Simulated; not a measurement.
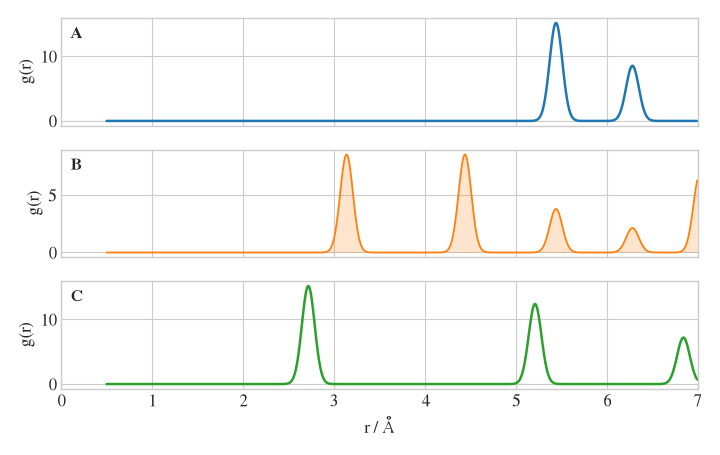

Element-resolved g(r), computed from the atomic positions of Hg₄Pt, each distance broadened by a Gaussian of σ = 0.07 Å. Structure used: coordinates from a relaxation with DFT PBE+D3(BJ), scalar-relativistic, plane waves, PAW.

```cif
data_structure
_symmetry_space_group_name_H-M 'P 1'
_symmetry_Int_Tables_number 1
_cell_length_a 6.2784
_cell_length_b 6.2784
_cell_length_c 6.2784
_cell_angle_alpha 90.000
_cell_angle_beta 90.000
_cell_angle_gamma 90.000
_cell_volume 247.48
loop_
_atom_site_label
_atom_site_type_symbol
_atom_site_fract_x
_atom_site_fract_y
_atom_site_fract_z
_atom_site_occupancy
Hg1 Hg 0.25000 0.25000 0.25000 1
Hg2 Hg 0.75000 0.25000 0.25000 1
Hg3 Hg 0.25000 0.25000 0.75000 1
Hg4 Hg 0.25000 0.75000 0.25000 1
Pt1 Pt 0.00000 0.00000 0.00000 1
Hg5 Hg 0.75000 0.75000 0.75000 1
Hg6 Hg 0.25000 0.75000 0.75000 1
Hg7 Hg 0.75000 0.75000 0.25000 1
Hg8 Hg 0.75000 0.25000 0.75000 1
Pt2 Pt 0.50000 0.50000 0.50000 1
```

Which pair of elements belongs to which panel?

Answer. panel A is Pt–Pt (first distance 5.44 Å); panel B is Hg–Hg (first distance 3.14 Å); panel C is Hg–Pt (first distance 2.72 Å).

Tabulate the first and second shells, merging distances less than 0.12 Å apart and averaging over sites.

Answer.
| pair | first shell (Å) | neighbours in it | second shell (Å) | neighbours in the second |
| --- | --- | --- | --- | --- |
| Pt–Pt | 5.44 | 8 Pt per Pt | 6.28 | 6 |
| Hg–Hg | 3.14 | 6 Hg per Hg | 4.44 | 12 |
| Hg–Pt | 2.72 | 2 Pt per Hg | 5.21 | 6 |

Timing: the PBE+D3(BJ) cell relaxation behind this (5 atoms in its input) needed 25 s on one thread (processor not recorded). The program was a development build.
